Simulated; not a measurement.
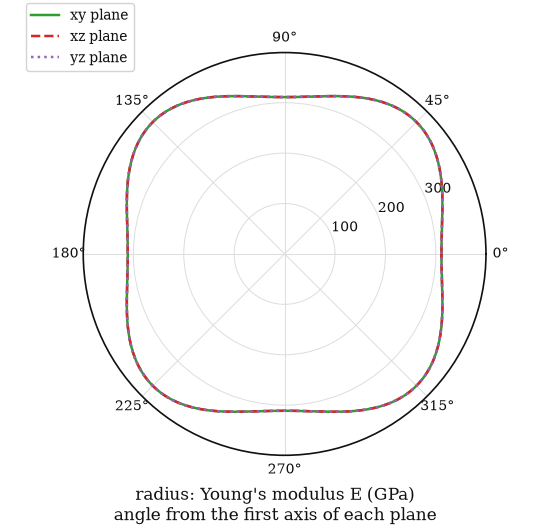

The figure shows the Young's modulus as a function of direction in the xy, xz and yz planes.

Method: all-electron LAPW DFT, no spin polarisation; elastic constants in Voigt order on the axes of the given cell. Level: LDA.

### For which of these solids was it computed?
A. BP, F-43m (No. 216), 11.7 Å³/atom
B. AlAs, F-43m (No. 216), 22.7 Å³/atom
C. Si, Fd-3m (No. 227), 20.2 Å³/atom

A, BP: E along x, y, z: 311, 311, 311 GPa. The others give: AlAs, E along x, y, z: 75, 75, 75 GPa; Si, E along x, y, z: 122, 122, 122 GPa.

For BP, limits of the calculation: cell stressed by over 3 GPa.

Cost: 3 timed runs behind this (LDA elastic-constant) needed 8 to 77 s of wall time each, on one thread of AMD EPYC 9R45 (Zen 5) or Arm Neoverse V2. Shared hosts; development build.
